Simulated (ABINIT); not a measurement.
HgTe: geometry relaxation (part 3 of 3)

Continued. System: HgTe (F-43m, 2 atoms in the cell). Method: Kohn-Sham DFT of a periodic cell, PBEsol, JTH PAW PBE v2.0, no spin polarisation (ABINIT 10.8.3); cutoff 408.17 eV, 5×5×5 k-mesh, fermi-dirac of 0.05 eV. The structure derives from an entry of the Crystallography Open Database.

Geometry of the input (Å; fractional positions):
```
0.0000  3.2145  3.2145
3.2145  0.0000  3.2145
3.2145  3.2145  0.0000
Hg 0.0000  0.0000  0.0000
Te 0.7500  0.7500  0.7500
```

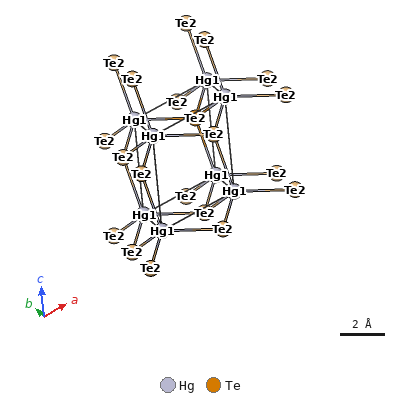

The geometry at step 2 of the log (ball-and-stick view of the cell of the calculation, seen slightly off an axis; neighbours outside the cell are drawn fainter; atoms are numbered from 1 in the order of the input).

**Log, continued**
```
--- !ResultsGS
iteration_state: {dtset: 1, itime: 4, icycle: 1, }
comment   : Summary of ground state results
lattice_vectors:
- [  0.0000000,   6.1729191,   6.1729191, ]
- [  6.1729191,   0.0000000,   6.1729191, ]
- [  6.1729191,   6.1729191,   0.0000000, ]
lattice_lengths: [   8.72983,    8.72983,    8.72983, ]
lattice_angles: [ 60.000,  60.000,  60.000, ] # degrees, (23, 13, 12)
lattice_volume:   4.7043731E+02
convergence: {deltae:  1.059E-12, res2:  9.204E-13, residm:  4.247E-13, diffor: null, }
etotal    :  -5.06008459E+01
entropy   :   0.00000000E+00
fermie    :  -1.11087208E-01
cartesian_stress_tensor: # hartree/bohr^3
- [ -2.79961378E-07,   0.00000000E+00,   0.00000000E+00, ]
- [  0.00000000E+00,  -2.79961378E-07,   0.00000000E+00, ]
- [  0.00000000E+00,   0.00000000E+00,  -2.79961378E-07, ]
pressure_GPa:   8.2367E-03
xred      :
- [  6.0261E-30,   6.0261E-30,  -6.0261E-30, Hg]
- [  7.5000E-01,   7.5000E-01,   7.5000E-01, Te]
cartesian_forces: # hartree/bohr
- [ -8.51958788E-32,  -8.51958788E-32,   2.55587636E-31, ]
- [  8.51958788E-32,   8.51958788E-32,  -2.55587636E-31, ]
force_length_stats: {min:   2.82562764E-31, max:   2.82562764E-31, mean:   2.82562764E-31, }
...

 Integrated electronic density in atomic spheres:
 ------------------------------------------------
 Atom  Sphere_radius  Integrated_density
    1        2.40020          9.94763009
    2        2.31107          3.10446239

---OUTPUT-----------------------------------------------------------------------

 Cartesian coordinates (xcart) [bohr]
 -3.67665112749006E-45 -3.67665112749006E-45  7.43976917768662E-29
  9.25937869768108E+00  9.25937869768108E+00  9.25937869768108E+00
 Reduced coordinates (xred)
  6.02613530070045E-30  6.02613530070045E-30 -6.02613530070045E-30
  7.50000000000000E-01  7.50000000000000E-01  7.50000000000000E-01
 Cartesian forces (fcart) [Ha/bohr]; max,rms= 2.55588E-31 1.63138E-31 (free atoms)
 -8.51958787924479E-32 -8.51958787924479E-32  2.55587636377344E-31
  8.51958787924479E-32  8.51958787924479E-32 -2.55587636377344E-31
 Gradient of E wrt nuclear positions in reduced coordinates (gred)
 -1.05181454029468E-30 -1.05181454029468E-30  1.05181454029468E-30
  1.05181454029468E-30  1.05181454029468E-30 -1.05181454029468E-30
 Scale of Primitive Cell (acell) [bohr]
  8.72982595560607E+00  8.72982595560607E+00  8.72982595560607E+00
 Real space primitive translations (rprimd) [bohr]
  0.00000000000000E+00  6.17291913178739E+00  6.17291913178739E+00
  6.17291913178739E+00  0.00000000000000E+00  6.17291913178739E+00
  6.17291913178739E+00  6.17291913178739E+00  0.00000000000000E+00
 Unitary Cell Volume (ucvol) [Bohr^3]=  4.70437310326006E+02
 Angles (23,13,12)= [degrees]
  6.00000000000000E+01  6.00000000000000E+01  6.00000000000000E+01
 Lengths [Bohr]
  8.72982595560607E+00  8.72982595560607E+00  8.72982595560607E+00
 Stress tensor in cartesian coordinates (strten) [Ha/bohr^3]
 -2.79961378350790E-07  0.00000000000000E+00  0.00000000000000E+00
  0.00000000000000E+00 -2.79961378352525E-07  0.00000000000000E+00
  0.00000000000000E+00  0.00000000000000E+00 -2.79961378350790E-07
 Total energy (etotal) [Ha]= -5.06008458852636E+01

 Difference of energy with previous step (new-old):
           Absolute (Ha)=-3.34061E-06
           Relative     =-6.60189E-08

--- Iteration: ( 5/50) Internal Cycle: (1/1)
--------------------------------------------------------------------------------

---SELF-CONSISTENT-FIELD CONVERGENCE--------------------------------------------

--- !BeginCycle
iteration_state: {dtset: 1, itime: 5, icycle: 1, }
solver: {iscf: 17, nstep: 80, nline: 4, wfoptalg: 10, }
tolerances: {tolvrs: 1.00E-12, }
...

     iter   Etot(hartree)      deltaE(h)  residm     nres2
 ETOT  1  -50.600846238863    -5.060E+01 2.921E-08 3.916E-05
 ETOT  2  -50.600845925514     3.133E-07 1.664E-09 5.129E-06
 ETOT  3  -50.600845892046     3.347E-08 6.237E-10 8.059E-07
 ETOT  4  -50.600845893433    -1.387E-09 4.279E-10 3.493E-07
 ETOT  5  -50.600845896276    -2.843E-09 1.174E-10 4.543E-08
 ETOT  6  -50.600845897650    -1.374E-09 1.072E-10 9.536E-09
 ETOT  7  -50.600845897879    -2.292E-10 4.747E-11 1.303E-09
 ETOT  8  -50.600845897898    -1.886E-11 2.006E-12 8.718E-11
 ETOT  9  -50.600845897902    -4.633E-12 4.614E-12 5.569E-11
 ETOT 10  -50.600845897903    -2.842E-13 3.280E-13 8.009E-12
 ETOT 11  -50.600845897902     2.416E-13 1.949E-13 1.595E-12
 ETOT 12  -50.600845897903    -5.826E-13 2.344E-14 4.349E-14

 At SCF step   12       nres2   =  4.35E-14 < tolvrs=  1.00E-12 =>converged.

 Cartesian components of stress tensor (hartree/bohr^3)
  sigma(1 1)=  2.75670815E-09  sigma(3 2)=  0.00000000E+00
  sigma(2 2)=  2.75670815E-09  sigma(3 1)=  0.00000000E+00
  sigma(3 3)=  2.75670815E-09  sigma(2 1)=  0.00000000E+00

--- !ResultsGS
iteration_state: {dtset: 1, itime: 5, icycle: 1, }
comment   : Summary of ground state results
lattice_vectors:
- [  0.0000000,   6.1733175,   6.1733175, ]
- [  6.1733175,   0.0000000,   6.1733175, ]
- [  6.1733175,   6.1733175,   0.0000000, ]
lattice_lengths: [   8.73039,    8.73039,    8.73039, ]
lattice_angles: [ 60.000,  60.000,  60.000, ] # degrees, (23, 13, 12)
lattice_volume:   4.7052839E+02
convergence: {deltae: -5.826E-13, res2:  4.349E-14, residm:  2.344E-14, diffor: null, }
etotal    :  -5.06008459E+01
entropy   :   0.00000000E+00
fermie    :  -1.11118935E-01
cartesian_stress_tensor: # hartree/bohr^3
- [  2.75670815E-09,   0.00000000E+00,   0.00000000E+00, ]
- [  0.00000000E+00,   2.75670815E-09,   0.00000000E+00, ]
- [  0.00000000E+00,   0.00000000E+00,   2.75670815E-09, ]
pressure_GPa:  -8.1105E-05
xred      :
- [  6.6092E-30,   6.6092E-30,  -6.6092E-30, Hg]
- [  7.5000E-01,   7.5000E-01,   7.5000E-01, Te]
cartesian_forces: # hartree/bohr
- [ -4.25951907E-32,  -4.25951907E-32,   1.27785572E-31, ]
- [  4.25951907E-32,   4.25951907E-32,  -1.27785572E-31, ]
force_length_stats: {min:   1.41272265E-31, max:   1.41272265E-31, mean:   1.41272265E-31, }
...

 Integrated electronic density in atomic spheres:
 ------------------------------------------------
 Atom  Sphere_radius  Integrated_density
    1        2.40020          9.94797489
    2        2.31107          3.10484477

---OUTPUT-----------------------------------------------------------------------

 Cartesian coordinates (xcart) [bohr]
 -8.56718918513005E-45 -8.56718918513005E-45  8.16015320357059E-29
  9.25997621530733E+00  9.25997621530733E+00  9.25997621530733E+00
 Reduced coordinates (xred)
  6.60921233529845E-30  6.60921233529845E-30 -6.60921233529845E-30
  7.50000000000000E-01  7.50000000000000E-01  7.50000000000000E-01
 Cartesian forces (fcart) [Ha/bohr]; max,rms= 1.27786E-31 8.15636E-32 (free atoms)
 -4.25951906829401E-32 -4.25951906829401E-32  1.27785572048820E-31
  4.25951906829401E-32  4.25951906829401E-32 -1.27785572048820E-31
 Gradient of E wrt nuclear positions in reduced coordinates (gred)
 -5.25907270147341E-31 -5.25907270147341E-31  5.25907270147341E-31
  5.25907270147341E-31  5.25907270147341E-31 -5.25907270147341E-31
 Scale of Primitive Cell (acell) [bohr]
  8.73038930062660E+00  8.73038930062660E+00  8.73038930062660E+00
 Real space primitive translations (rprimd) [bohr]
  0.00000000000000E+00  6.17331747687155E+00  6.17331747687155E+00
  6.17331747687155E+00  0.00000000000000E+00  6.17331747687155E+00
  6.17331747687155E+00  6.17331747687155E+00  0.00000000000000E+00
 Unitary Cell Volume (ucvol) [Bohr^3]=  4.70528389673941E+02
 Angles (23,13,12)= [degrees]
  6.00000000000000E+01  6.00000000000000E+01  6.00000000000000E+01
 Lengths [Bohr]
  8.73038930062660E+00  8.73038930062660E+00  8.73038930062660E+00
 Stress tensor in cartesian coordinates (strten) [Ha/bohr^3]
  2.75670814821327E-09  0.00000000000000E+00  0.00000000000000E+00
  0.00000000000000E+00  2.75670814821327E-09  0.00000000000000E+00
  0.00000000000000E+00  0.00000000000000E+00  2.75670814994800E-09
 Total energy (etotal) [Ha]= -5.06008458979030E+01

 Difference of energy with previous step (new-old):
           Absolute (Ha)=-1.26394E-08
           Relative     =-2.49786E-10

 At Broyd/MD step   5, gradients are converged :
  max grad (force/stress) = 2.7567E-07 < tolmxf= 2.0000E-05 ha/bohr (free atoms)

================================================================================

 ----iterations are completed or convergence reached----

 Mean square residual over all n,k,spin=   91.483E-17; max=  23.436E-15
 reduced coordinates (array xred) for    2 atoms
       0.000000000000      0.000000000000     -0.000000000000
       0.750000000000      0.750000000000      0.750000000000
 rms dE/dt=  7.4375E-31; max dE/dt=  1.0518E-30; dE/dt below (all hartree)
    1      -0.000000000000     -0.000000000000      0.000000000000
    2       0.000000000000      0.000000000000      0.000000000000

 cartesian coordinates (angstrom) at end:
    1     -0.00000000000000    -0.00000000000000     0.00000000000000
    2      4.90016838332012     4.90016838332012     4.90016838332012

 cartesian forces (hartree/bohr) at end:
    1     -0.00000000000000    -0.00000000000000     0.00000000000000
    2      0.00000000000000     0.00000000000000    -0.00000000000000
 frms,max,avg= 8.1563580E-32 1.2778557E-31   0.000E+00  0.000E+00  0.000E+00 h/b

 cartesian forces (eV/Angstrom) at end:
    1     -0.00000000000000    -0.00000000000000     0.00000000000000
    2      0.00000000000000     0.00000000000000    -0.00000000000000
 frms,max,avg= 4.1941679E-30 6.5709983E-30   0.000E+00  0.000E+00  0.000E+00 e/A
 length scales=  8.730389300627  8.730389300627  8.730389300627 bohr
              =  4.619923057069  4.619923057069  4.619923057069 angstroms
 Fermi (or HOMO) energy (hartree) =  -0.11112   Average Vxc (hartree)=  -0.31665
 Eigenvalues (hartree) for nkpt=  10  k points:
 kpt#   1, nband= 13, wtk=  0.00800, kpt=  0.0000  0.0000  0.0000 (reduced coord)
  -0.54600   -0.37522   -0.37522   -0.37522   -0.35708   -0.35708   -0.14436   -0.11241
  -0.11241   -0.11241    0.04464    0.04464    0.04464
      occupation numbers for kpt#   1
   2.00000    2.00000    2.00000    2.00000    2.00000    2.00000    2.00000    1.33670
   1.33670    1.33670    0.00000    0.00000    0.00000
 prteigrs : prtvol=0 or 1, do not print more k-points.

--- !EnergyTerms
iteration_state     : {dtset: 1, itime: 5, icycle: 1, }
comment             : Components of total free energy in Hartree
kinetic             :  1.27909125819928E+01
hartree             :  1.31431961796887E+01
xc                  : -7.21767444584567E+00
Ewald energy        : -3.80975851537311E+01
psp_core            :  5.85058748620288E+00
local_psp           : -3.58378379112117E+01
PAW spherical_terms : -1.23238706851665E+00
internal            : -5.06007883314209E+01
'-kT*entropy'       : -5.74033402975029E-05
total_energy        : -5.06008457347612E+01
total_energy_eV     : -1.37691915766189E+03
...

--- !EnergyTermsDC
iteration_state     : {dtset: 1, itime: 5, icycle: 1, }
comment             : '"Double-counting" decomposition of free energy'
band_energy         : -5.91676911346166E+00
Ewald energy        : -3.80975851537311E+01
psp_core            :  5.85058748620288E+00
xc_dc               : -1.34650277431705E+01
PAW spherical_terms :  1.02800602959773E+00
internal            : -5.06007884945627E+01
'-kT*entropy'       : -5.74033402975029E-05
total_energy_dc     : -5.06008458979030E+01
total_energy_dc_eV  : -1.37691916210120E+03
...

--- !EnergyTermsWithPAWCore
iteration_state     : {dtset: 1, itime: 5, icycle: 1, }
comment             : 'Components of total free energy, including PAW core contributions'
Total energy        : -2.64091616831177E+04
Total energy DC     : -2.64091616832809E+04
Total energy (eV)   : -7.18629898991878E+05
Total energy DC (eV): -7.18629898996318E+05
...

 Cartesian components of stress tensor (hartree/bohr^3)
  sigma(1 1)=  2.75670815E-09  sigma(3 2)=  0.00000000E+00
  sigma(2 2)=  2.75670815E-09  sigma(3 1)=  0.00000000E+00
  sigma(3 3)=  2.75670815E-09  sigma(2 1)=  0.00000000E+00

-Cartesian components of stress tensor (GPa)         [Pressure= -8.1105E-05 GPa]
- sigma(1 1)=  8.11051539E-05  sigma(3 2)=  0.00000000E+00
- sigma(2 2)=  8.11051539E-05  sigma(3 1)=  0.00000000E+00
- sigma(3 3)=  8.11051539E-05  sigma(2 1)=  0.00000000E+00

== END DATASET(S) ==============================================================
================================================================================

 -outvars: echo values of variables after computation  --------
            acell      8.7303893006E+00  8.7303893006E+00  8.7303893006E+00 Bohr
           etotal     -5.0600845898E+01
            fcart     -4.2595190683E-32 -4.2595190683E-32  1.2778557205E-31
                       4.2595190683E-32  4.2595190683E-32 -1.2778557205E-31
            rprim      0.0000000000E+00  7.0710678119E-01  7.0710678119E-01
                       7.0710678119E-01  0.0000000000E+00  7.0710678119E-01
                       7.0710678119E-01  7.0710678119E-01  0.0000000000E+00
           strten      2.7567081482E-09  2.7567081482E-09  2.7567081499E-09
                       0.0000000000E+00  0.0000000000E+00  0.0000000000E+00
           xangst     -4.5335612752E-45 -4.5335612752E-45  4.3181671099E-29
                       4.9001683833E+00  4.9001683833E+00  4.9001683833E+00
             xred      6.6092123353E-30  6.6092123353E-30 -6.6092123353E-30
                       7.5000000000E-01  7.5000000000E-01  7.5000000000E-01
 Calculation completed.
```

**Trajectory as extended XYZ (Å, eV, eV/Å), 5 frames, from step=0 to step=4**
```
2
Lattice="0.0000 3.2145 3.2145 3.2145 0.0000 3.2145 3.2145 3.2145 0.0000" Properties=species:S:1:pos:R:3:forces:R:3 step=0 energy=-1376.89662
Hg    0.0000    0.0000    0.0000    0.0000   0.0000   0.0000
Te    4.8217    4.8217    4.8217    0.0000   0.0000   0.0000
2
Lattice="0.0000 3.2220 3.2220 3.2220 0.0000 3.2220 3.2220 3.2220 0.0000" Properties=species:S:1:pos:R:3:forces:R:3 step=1 energy=-1376.90281
Hg    0.0000    0.0000    0.0000    0.0000   0.0000   0.0000
Te    4.8331    4.8331    4.8331    0.0000   0.0000   0.0000
2
Lattice="0.0000 3.2634 3.2634 3.2634 0.0000 3.2634 3.2634 3.2634 0.0000" Properties=species:S:1:pos:R:3:forces:R:3 step=2 energy=-1376.91907
Hg    0.0000    0.0000    0.0000    0.0000   0.0000   0.0000
Te    4.8950    4.8950    4.8950    0.0000   0.0000   0.0000
2
Lattice="0.0000 3.2666 3.2666 3.2666 0.0000 3.2666 3.2666 3.2666 0.0000" Properties=species:S:1:pos:R:3:forces:R:3 step=3 energy=-1376.91916
Hg    0.0000    0.0000    0.0000    0.0000   0.0000   0.0000
Te    4.8999    4.8999    4.8999    0.0000   0.0000   0.0000
2
Lattice="0.0000 3.2668 3.2668 3.2668 0.0000 3.2668 3.2668 3.2668 0.0000" Properties=species:S:1:pos:R:3:forces:R:3 step=4 energy=-1376.91916
Hg    0.0000    0.0000    0.0000    0.0000   0.0000   0.0000
Te    4.9002    4.9002    4.9002    0.0000   0.0000   0.0000
```

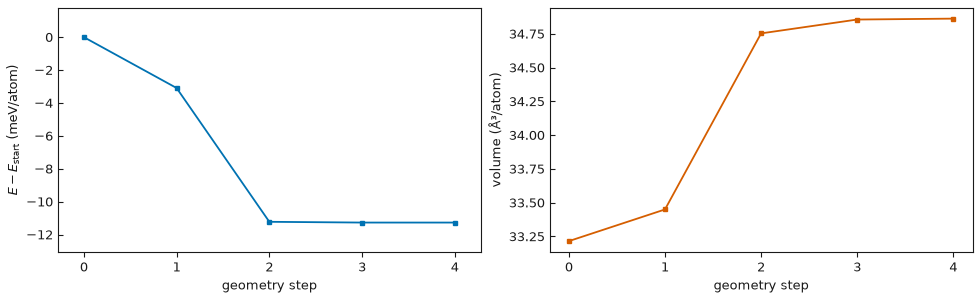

Progress of the relaxation, step by step (steps are counted from 0).

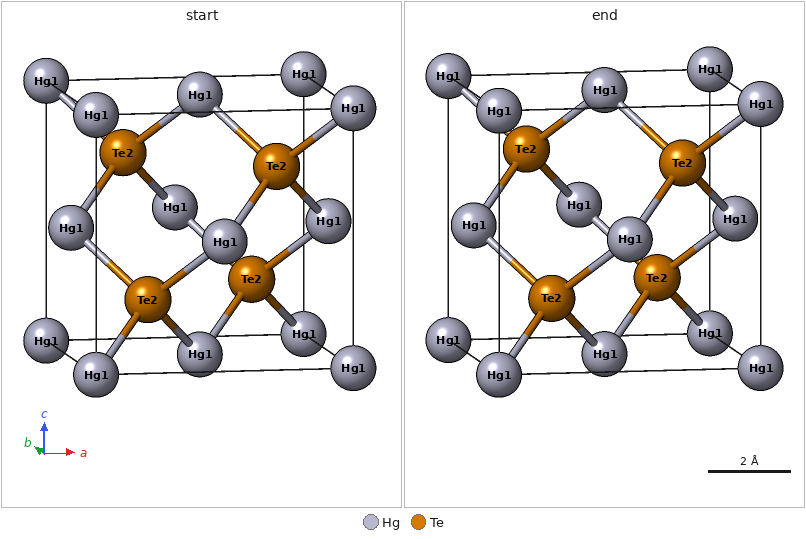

Before (left) and after (right) the relaxation, at one scale (ball-and-stick view of the cell 4 times as large as that of the calculation, set on its symmetry axes, seen slightly off an axis). No atom moves by more than 0.005 Å relative to the cell. The drawn cell changes as follows: a = b = c 6.429 → 6.534 Å (+1.6 %); the volume changes by +5.0 %. Among the contacts that change: Hg1–Te2 2.784 → 2.829 Å. The space group stays F-43m (No. 216). After 4 geometry steps the energy has fallen by 11.3 meV per atom. All forces vanish by symmetry, so only the cell relaxes. (Atoms are counted from 1 in the order of the input.)

Command: `abinit run.abi > log 2>&1`.
